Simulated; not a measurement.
The structure in question:

```
N Zr
1.0
     4.56846    0.00000    0.00000
     0.00000    4.56846    0.00000
     0.00000    0.00000    4.65983
N Zr
4 4
Direct
  0.50000 0.00000 0.00000
  0.00000 0.50000 0.00000
  0.00000 0.00000 0.50000
  0.50000 0.50000 0.50000
  0.00000 0.00000 0.00000
  0.50000 0.50000 0.00000
  0.50000 0.00000 0.50000
  0.00000 0.50000 0.50000
```

**What crystal do these data define?**

The solid is ZrN. Strictly the space group is I4/mmm (No. 139, within 0.01 Å). It is a distorted form of a face-centred cubic structure, space group Fm-3m (No. 225) within 0.25 Å: rock salt (NaCl type). In the cell are 4 Zr, 4 N, which makes 4 formula units. The neighbours of N are six Zr in an octahedral arrangement at 2.28 to 2.33 Å. Each Zr is bonded to six N in an octahedral arrangement at 2.28 to 2.33 Å. Not all metal-metal contacts are counted. The bonds build a three-dimensional framework.

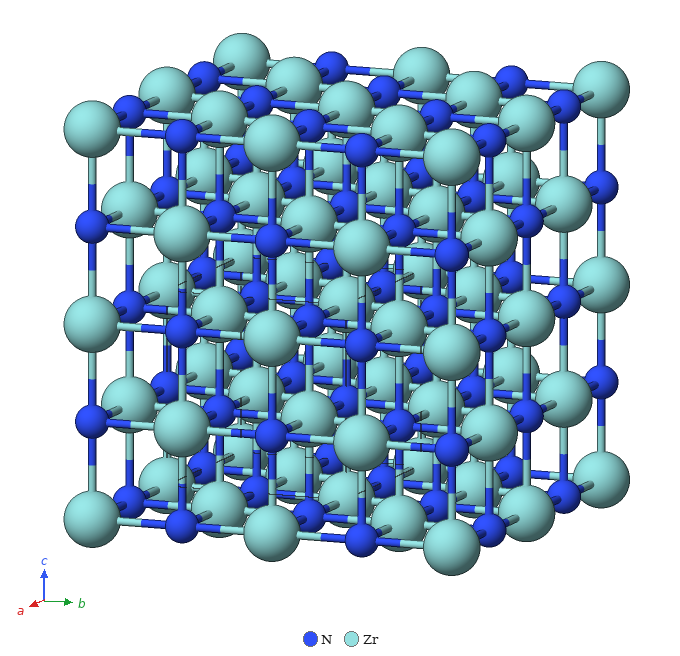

Structure drawing (ball-and-stick), viewed slightly off an axis. The solid frame is a single drawn cell (a repeat of the simulation cell) within a 2×2×2 block.

Provenance: a structure as deposited in the Crystallography Open Database. The cell was then strained or its atoms displaced on purpose. It went into a calculation with the program.

At this level of theory the cell isn't at rest (stretched, at -7 GPa), so its distances can differ from those at equilibrium, the more so the softer the solid.

Cost: the run behind this (2 atoms in its input) took 18 s of wall time on one thread of Arm Neoverse V2, with a peak memory of 0.39 GiB. The command was `dft run input.yaml --threads 1 --pin off --max-ram 3072MiB --backend cpu --events-out ev --progress --plain --runs-dir out`. The host was shared with other jobs. The program was a development build.
